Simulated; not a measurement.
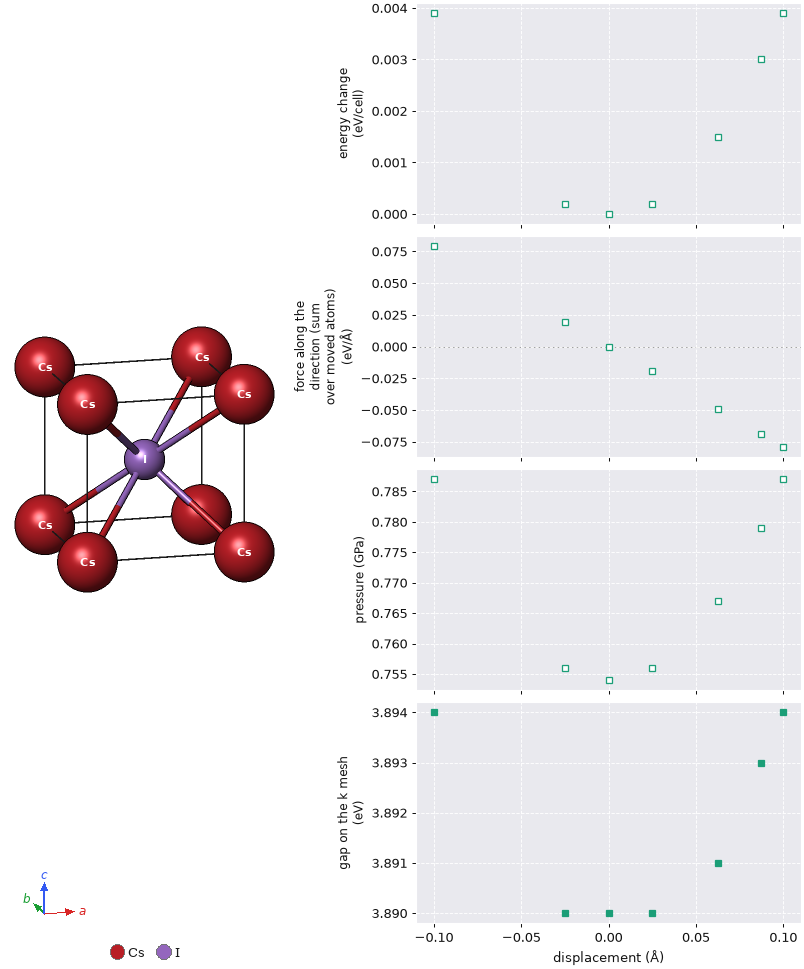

The picture above shows the energy change, force along the direction (sum over moved atoms), pressure and gap on the k mesh against displacement for CsI, space group Pm-3m (No. 221). The cell is drawn beside the plot.

Structure:
```xyz
2
Lattice="4.5667 0.0000 0.0000 0.0000 4.5667 0.0000 0.0000 0.0000 4.5667" Properties=species:S:1:pos:R:3 pbc="T T T"
Cs    0.0000    0.0000    0.0000
I     2.2833    2.2833    2.2833
```

Computed with an electronic-structure code: all atoms of one element of a crystal moved along a line, all else fixed, by plane-wave density functional theory with PAW datasets, free energies less that of the undisturbed cell, pressure positive in compression; scalar-relativistic. Level: PBE, no spin polarisation.

- wave cutoff: 420 eV
- k mesh: 6×6×6
- occupations: Gaussian
- smearing width: 0.05 eV
- k shift: (0, 0, 0) (mesh steps)
- start: as given
- moved element: I
- direction: (0.7071, 0.7071, 0) (Cartesian unit vector)

The points at displacement −0.075, −0.025, 0.05 and 0.1 follow from computed ones by symmetry.

The points at displacement −0.0750 Å, −0.0500 Å, 0.0125 Å, 0.0375 Å, 0.0500 Å and 0.0750 Å are left out of the plot. What values does the calculation give there?

```json
{"displacement (Å)": "-0.0750", "energy change (eV/cell)": "0.0022", "force along the direction (sum over moved atoms) (eV/Å)": "0.0588", "pressure (GPa)": "0.772", "gap on the k mesh (eV)": "3.892"}
{"displacement (Å)": "-0.0500", "energy change (eV/cell)": "0.0010", "force along the direction (sum over moved atoms) (eV/Å)": "0.0390", "pressure (GPa)": "0.762", "gap on the k mesh (eV)": "3.891"}
{"displacement (Å)": "0.0125", "energy change (eV/cell)": "0.0001", "force along the direction (sum over moved atoms) (eV/Å)": "-0.0098", "pressure (GPa)": "0.754", "gap on the k mesh (eV)": "3.890"}
{"displacement (Å)": "0.0375", "energy change (eV/cell)": "0.0005", "force along the direction (sum over moved atoms) (eV/Å)": "-0.0293", "pressure (GPa)": "0.758", "gap on the k mesh (eV)": "3.890"}
{"displacement (Å)": "0.0500", "energy change (eV/cell)": "0.0010", "force along the direction (sum over moved atoms) (eV/Å)": "-0.0390", "pressure (GPa)": "0.762", "gap on the k mesh (eV)": "3.891"}
{"displacement (Å)": "0.0750", "energy change (eV/cell)": "0.0022", "force along the direction (sum over moved atoms) (eV/Å)": "-0.0588", "pressure (GPa)": "0.772", "gap on the k mesh (eV)": "3.892"}
```

Caveats: reference crystal is not relaxed.

Cost: 9 of the runs behind this (PBE single point; inputs of 2 atoms) took 2.5 to 11 s of wall time each (median 8.5 s), on one thread of Arm Neoverse V1 or Arm Neoverse V2. Launch command: `dft run input.yaml --threads 1 --pin off --max-ram 2560MiB --backend cpu --events-out ev --progress --plain --runs-dir out`. The hosts were shared, and the program was a development build.
